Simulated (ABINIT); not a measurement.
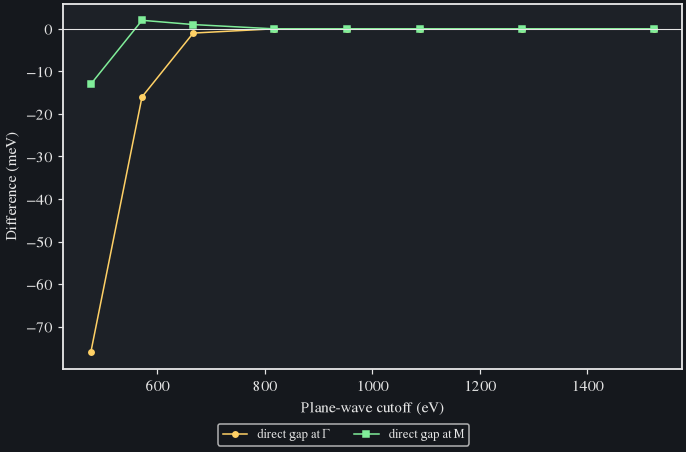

Gaps of wurtzite InP, space group P6_3mc, 4 atoms in the cell (a = 4.168 Å, c = 6.840 Å (hexagonal axes)) as the plane-wave cutoff is raised, all else fixed. The plot shows differences from the last run. Method: LDA, PseudoDojo NC SR LDA v0.4.1 standard, no spin polarisation, no spin-orbit coupling, 6×6×3 k mesh, Methfessel-Paxton smearing of 0.1 eV (ABINIT).

Question: Which plane-wave cutoff is enough for 10 meV?

Answer: The direct gap at Γ starts −76 meV from the last run and stays within 10 meV of it from 666.7 eV on. The direct gap at M starts −13 meV from the last run and stays within 10 meV of it from 571.4 eV on.

```csv
plane-wave cutoff,direct gap at Γ (eV),direct gap at M (eV)
476.2 eV,0.344,2.678
571.4 eV,0.404,2.693
666.7 eV,0.419,2.692
816.3 eV,0.420,2.691
952.4 eV,0.420,2.691
1088 eV,0.420,2.691
1279 eV,0.420,2.691
1524 eV,0.420,2.691
```

Spin-orbit coupling is left out, which matters for In. LDA, GGA and most meta-GGA functionals understate gaps. The usual form of InP is zincblende.

Cost: 8 timed runs behind this (LDA single point; inputs of 4 atoms) took 28 s to 3.2 min of wall time each (median 80 s), on one thread of Arm Neoverse V1. Launch command: `abinit run.abi > log 2>&1`. The hosts were shared, so the times are rough.
